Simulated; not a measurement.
## V: a changed input and its effect

System: V (Im-3m, 2 atoms in the cell).
Method of run 1: DFT, PBEsol, PAW, plane waves, scalar-relativistic.

The structure derives from an entry of the Crystallography Open Database. Text and figures count atoms from 1; the logs count them from 0 in places.

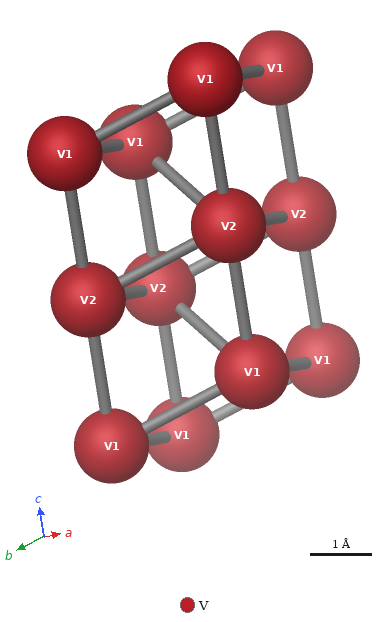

The structure as given in the input (ball-and-stick view of the cell of the calculation, seen at an oblique angle; atoms are numbered from 1 in the order of the input). Near neighbours in the crystal (not all of them lie inside the picture): V has 8 V at 2.62 Å.

**Input, run 1**
```yaml
crystal:
  lattice:
    - [-1.5118, 1.5118, 1.5118]
    - [1.5118, -1.5118, 1.5118]
    - [3.0236, 3.0236, -3.0236]
  atoms:
    - { symbol: V, position: [0.0, 0.0, 0.0], spin: 2.0, spin_axis: [0.0, 0.0, 2.0] }
    - { symbol: V, position: [0.0, 0.0, 0.5], spin: 2.0, spin_axis: [0.0, 0.0, 2.0] }
hamiltonian:
  xc: pbesol
  pseudopotentials: { kind: paw }
  noncollinear_xc: locally_collinear
basis:
  ecutwfc: 420
kpoints:
  mp_grid: { grid: [10, 10, 5] }
scf:
  occupations: { method: gaussian, width: 0.05 }
  lower_state_search: "off"
  max_iter: 150
output:
  forces: true
  stress: true
  write_density: true
  write_potential: true
  elf: true
  volumetric_format: npy
magnetization:
  noncollinear: true
```

Launched with:
```bash
dft run input.yaml --threads 4 --pin off --max-ram 9216MiB --backend cpu --events-out ev --progress --plain --runs-dir out
```

Hardware: 4 threads of Arm Neoverse V2, 24 GiB of memory available, shared host.

**Output, shortened to warnings, some set-up lines, iterations and results (run 1)**
```
WARN: the starting moments were not kept: the SCF closed with an absolute magnetisation of 6.3e-6 μB, where they sum to 4 μB in size (2 sites). That is at most 0.1 of that sum. Measured as dr2_m measures the in/out step, that magnetisation stands 1.2e-11 eV from none, at or under the dr2_threshold of 1.0e-7 eV: it is no larger than a step whose dr2_m would equal this threshold. The system may …
Basis set: ecut = 420 eV, 525 PW (Γ), exchange–correlation on 36×36×72 points (8 copies of the dense FFT grid, shifted against one another)
Symmetry: 16 space group operations + 16 with time reversal
k-points: 93 of 500
Initial density: superposition of atomic densities (chi_scale 0.1, normalization cell)
[...]
SCF iter   1: F=—  HF=-5770.218831 eV  |F-HF|=—  |Δ(HF+E_count)|=         —  Δρ=2.21e-1  dr2=2.04e0  dr2_m=3.08e0  ethr=3.10e-3  |M|=1.73e0 ∫|m|=1.73e0 μB  |m|>n=0.0e0 …
SCF iter   2: F=—  HF=-5769.963641 eV  |F-HF|=—  |Δ(HF+E_count)|=   2.55e-1  Δρ=1.55e-1  dr2=8.45e-2  dr2_m=1.52e0  ethr=3.10e-3  |M|=1.72e0 ∫|m|=1.72e0 μB  |m|>n=0.0e0 …
SCF iter   3: F=—  HF=-5770.145461 eV  |F-HF|=—  |Δ(HF+E_count)|=   1.82e-1  Δρ=1.22e-1  dr2=1.25e-2  dr2_m=9.40e-1  ethr=3.25e-4  |M|=1.50e0 ∫|m|=1.50e0 μB  |m|>n=0.0e0 …
SCF iter   4: F=—  HF=-5770.273123 eV  |F-HF|=—  |Δ(HF+E_count)|=   1.28e-1  Δρ=9.42e-2  dr2=7.23e-3  dr2_m=5.62e-1  ethr=4.82e-5  |M|=1.40e0 ∫|m|=1.40e0 μB  |m|>n=0.0e0 …
SCF iter   5: F=—  HF=-5770.342845 eV  |F-HF|=—  |Δ(HF+E_count)|=   6.97e-2  Δρ=7.61e-2  dr2=1.67e-4  dr2_m=3.67e-1  ethr=2.78e-5  |M|=1.26e0 ∫|m|=1.26e0 μB  |m|>n=0.0e0 …
[... 9 lines ...]
SCF iter  15: F=—  HF=-5770.520176 eV  |F-HF|=—  |Δ(HF+E_count)|=   8.96e-6  Δρ=9.40e-5  dr2=5.21e-7  dr2_m=5.60e-7  ethr=8.90e-9  |M|=2.53e-3 ∫|m|=2.53e-3 μB  |m|>n=0.0e0 …
SCF iter  16: F=-5770.520177 eV  HF=-5770.520177 eV  |F-HF|=5.28e-8  |Δ(HF+E_count)|=   6.75e-7  Δρ=1.94e-5  dr2=8.08e-8  dr2_m=6.13e-9  ethr=3.85e-10  |M|=2.34e-4 …
SCF iter  17: F=-5770.520177 eV  HF=-5770.520177 eV  |F-HF|=1.98e-9  |Δ(HF+E_count)|=   1.22e-8  Δρ=3.68e-6  dr2=2.97e-9  dr2_m=7.89e-11  ethr=3.11e-10  |M|=1.97e-5 …
SCF iter  18: F=-5770.520177 eV  HF=-5770.520177 eV  |F-HF|=4.55e-12  |Δ(HF+E_count)|=  6.20e-10  Δρ=2.96e-7  dr2=1.15e-11  dr2_m=5.54e-12  ethr=1.14e-11  |M|=6.28e-6 …
SCF 1 converged in 18 iterations: F = -5770.520177 eV  dr2 = 1.15e-11
SCF converged after 18 iterations
Stability not checked: this state was not tested for a lower state beside it, because this non-collinear magnet's GGA is evaluated by the locally collinear projection, under which the energy is not smooth in the magnetisation (locally_collinear_gga; see scf.lower_state_search)
Magnetization: |M| = 0.0000 μB,  M = (+0.0000, +0.0000, -0.0000) μB
Absolute magnetization: 0.0000 μB (∫|m|, with the PAW one-centre terms)
Moment direction: held on its axis by an average over the rotations of spin about it
  site 0: m = (+0.0000, +0.0000, -0.0000) μB, |m| = 0.0000 μB  (R = 1.08 Å)
  site 1: m = (+0.0000, +0.0000, -0.0000) μB, |m| = 0.0000 μB  (R = 1.08 Å)
Free energy (F): -5770.520177 eV
Harris-Foulkes:  -5770.520177 eV  (|F-HF|=4.55e-12)
Internal energy: -5770.516268 eV  (E = F + TS)
E sigma→0 (E₀):  -5770.518222 eV
Entropy (-TS):   -0.003909 eV (-1.954 meV/atom)
Fermi energy:    15.885033 eV
--- Per-component energies (eV) ---
  E_band       = -304.245744
  E_kinetic    = 670.484190
  E_local      = -1822.455478  (includes V_loc(G=0)·N_el)
  E_nonlocal   = -88.910573
  E_hartree    = 829.385528
  E_xc         = -258.442828
  E_vxc        = -329.024161  (∫ρ·V_xc dr)
  E_paw        = -2171.845183  (= ΣΔE_a)
  E_vpaw       = -393.111093  (= ΣTr[D̂ρ^β])
  E_aug_tail   = 0.000494  (compensation charges beyond the density's cutoff)
  E_ewald      = -2929.031777
  E_core_change = 0.299358  (= ΣΔE_core)
  E_smearing   = -0.003909  (= −TS)
  E_closure    = 0.000000  (closes the sum)
  Σ components = -5770.520177   (vs F -5770.520177, Δ=0.00e0)
--- Forces (eV/Å), atoms counted from 1 ---
  atom   1  V      0.00000000     0.00000000     0.00000000
  atom   2  V      0.00000000     0.00000000     0.00000000
  max |Σ_I F_I| component: 4.89e-29 eV/Å
--- Stress (GPa, compression-positive) ---
      -10.401466       0.000007       0.000000
        0.000007     -10.401466       0.000000
        0.000000       0.000000     -10.401466
  P = ⅓ Tr σ = -10.4015 GPa (-104.015 kbar)
```

The input of run 2 differs as follows (lines with − go, lines with + come):
```diff
-    - { symbol: V, position: [0.0, 0.0, 0.0], spin: 2.0, spin_axis: [0.0, 0.0, 2.0] }
-    - { symbol: V, position: [0.0, 0.0, 0.5], spin: 2.0, spin_axis: [0.0, 0.0, 2.0] }
+    - { symbol: V, position: [0.0, 0.0, 0.0], spin: 2.0, spin_axis: [1.0, 0.0, 1.732] }
+    - { symbol: V, position: [0.0, 0.0, 0.5], spin: 2.0, spin_axis: [-1.0, 0.0, 1.732] }
```

What does this change do to the results?

The energy is the same within 0.01 meV per atom. The SCF takes 20 iterations against 18.

**Output, shortened to warnings, some set-up lines, iterations and results (run 2)**
```
WARN: the starting moments were not kept: the SCF closed with an absolute magnetisation of 1.9e-5 μB, where they sum to 4 μB in size (2 sites). That is at most 0.1 of that sum. Measured as dr2_m measures the in/out step, that magnetisation stands 1.0e-10 eV from none, at or under the dr2_threshold of 1.0e-7 eV: it is no larger than a step whose dr2_m would equal this threshold. The system may …
Basis set: ecut = 420 eV, 525 PW (Γ), exchange–correlation on 36×36×72 points (8 copies of the dense FFT grid, shifted against one another)
Symmetry: 16 space group operations + 16 with time reversal
k-points: 93 of 500
Initial density: superposition of atomic densities (chi_scale 0.1, normalization cell)
[...]
SCF iter   1: F=—  HF=-5770.267821 eV  |F-HF|=—  |Δ(HF+E_count)|=         —  Δρ=1.85e-1  dr2=2.00e0  dr2_m=2.76e0  ethr=3.10e-3  |M|=1.61e0 ∫|m|=1.89e0 μB  |m|>n=0.0e0 …
SCF iter   2: F=—  HF=-5769.982270 eV  |F-HF|=—  |Δ(HF+E_count)|=   2.86e-1  Δρ=1.32e-1  dr2=7.22e-2  dr2_m=1.39e0  ethr=3.10e-3  |M|=1.53e0 ∫|m|=1.82e0 μB  |m|>n=0.0e0 …
SCF iter   3: F=—  HF=-5770.151173 eV  |F-HF|=—  |Δ(HF+E_count)|=   1.69e-1  Δρ=1.04e-1  dr2=1.06e-2  dr2_m=8.65e-1  ethr=2.78e-4  |M|=1.36e0 ∫|m|=1.63e0 μB  |m|>n=0.0e0 …
SCF iter   4: F=—  HF=-5770.266797 eV  |F-HF|=—  |Δ(HF+E_count)|=   1.16e-1  Δρ=8.16e-2  dr2=1.02e-3  dr2_m=5.44e-1  ethr=4.08e-5  |M|=1.26e0 ∫|m|=1.50e0 μB  |m|>n=0.0e0 …
SCF iter   5: F=—  HF=-5770.336087 eV  |F-HF|=—  |Δ(HF+E_count)|=   6.93e-2  Δρ=6.62e-2  dr2=1.75e-4  dr2_m=3.61e-1  ethr=3.90e-6  |M|=1.13e0 ∫|m|=1.35e0 μB  |m|>n=0.0e0 …
[... 11 lines ...]
SCF iter  17: F=-5770.520177 eV  HF=-5770.520176 eV  |F-HF|=8.13e-8  |Δ(HF+E_count)|=   1.04e-6  Δρ=2.88e-5  dr2=2.32e-8  dr2_m=8.40e-8  ethr=3.85e-10  |M|=2.51e-4 …
SCF iter  18: F=-5770.520177 eV  HF=-5770.520177 eV  |F-HF|=2.17e-9  |Δ(HF+E_count)|=   1.31e-7  Δρ=6.66e-6  dr2=3.94e-9  dr2_m=4.25e-9  ethr=8.91e-11  |M|=4.36e-6 …
SCF iter  19: F=-5770.520177 eV  HF=-5770.520177 eV  |F-HF|=2.70e-10  |Δ(HF+E_count)|=   6.28e-9  Δρ=1.49e-6  dr2=1.75e-11  dr2_m=2.63e-10  ethr=1.51e-11  |M|=3.11e-5 …
SCF iter  20: F=-5770.520177 eV  HF=-5770.520177 eV  |F-HF|=2.73e-12  |Δ(HF+E_count)|=  6.89e-10  Δρ=3.74e-7  dr2=7.51e-12  dr2_m=1.40e-11  ethr=1.00e-12  |M|=7.36e-6 …
SCF 1 converged in 20 iterations: F = -5770.520177 eV  dr2 = 7.51e-12
SCF converged after 20 iterations
Stability not checked: this state was not tested for a lower state beside it, because this non-collinear magnet's GGA is evaluated by the locally collinear projection, under which the energy is not smooth in the magnetisation (locally_collinear_gga; see scf.lower_state_search)
Magnetization: |M| = 0.0000 μB,  M = (+0.0000, -0.0000, -0.0000) μB
Absolute magnetization: 0.0000 μB (∫|m|, with the PAW one-centre terms)
  site 0: m = (-0.0000, -0.0000, -0.0000) μB, |m| = 0.0000 μB  (R = 1.08 Å)
  site 1: m = (+0.0000, +0.0000, -0.0000) μB, |m| = 0.0000 μB  (R = 1.08 Å)
Free energy (F): -5770.520177 eV
Harris-Foulkes:  -5770.520177 eV  (|F-HF|=2.73e-12)
Internal energy: -5770.516268 eV  (E = F + TS)
E sigma→0 (E₀):  -5770.518222 eV
Entropy (-TS):   -0.003909 eV (-1.954 meV/atom)
Fermi energy:    15.885036 eV
--- Per-component energies (eV) ---
  E_band       = -304.245635
  E_kinetic    = 670.484157
  E_local      = -1822.455232  (includes V_loc(G=0)·N_el)
  E_nonlocal   = -88.910622
  E_hartree    = 829.385328
  E_xc         = -258.442836
  E_vxc        = -329.024172  (∫ρ·V_xc dr)
  E_paw        = -2171.845138  (= ΣΔE_a)
  E_vpaw       = -393.111037  (= ΣTr[D̂ρ^β])
  E_aug_tail   = 0.000494  (compensation charges beyond the density's cutoff)
  E_ewald      = -2929.031777
  E_core_change = 0.299358  (= ΣΔE_core)
  E_smearing   = -0.003909  (= −TS)
  E_closure    = 0.000000  (closes the sum)
  Σ components = -5770.520177   (vs F -5770.520177, Δ=0.00e0)
--- Forces (eV/Å), atoms counted from 1 ---
  atom   1  V      0.00000000     0.00000000    -0.00000000
  atom   2  V      0.00000000     0.00000000    -0.00000000
  max |Σ_I F_I| component: 7.57e-29 eV/Å
--- Stress (GPa, compression-positive) ---
      -10.401464       0.000002       0.000000
        0.000002     -10.401464       0.000000
        0.000000       0.000000     -10.401464
  P = ⅓ Tr σ = -10.4015 GPa (-104.015 kbar)
```

**The two runs side by side**

| quantity | run 1 | run 2 |
| --- | --- | --- |
| outcome | converged | converged |
| free energy per atom (eV) | −2885.2601 | −2885.2601 |
| energy per atom, smearing taken to zero (eV) | −2885.2591 | −2885.2591 |
| net moment of the cell (μB) | 0.00 | 0.00 |
| absolute moment of the cell (μB) | 0.00 | 0.00 |
| pressure (GPa) | −10.40 | −10.40 |
| largest force (eV/Å) | 0.000 | 0.000 |
| SCF iterations | 18 | 20 |
| irreducible k-points | 93 | 93 |
| plane waves at Γ | 525 | 525 |
| wall time (shared host) | 12 s | 15 s |

For both runs: Warnings: starting moments were lost or changed. The cell is under a tension of 10.4 GPa at this level, so it is not at its volume of zero pressure.
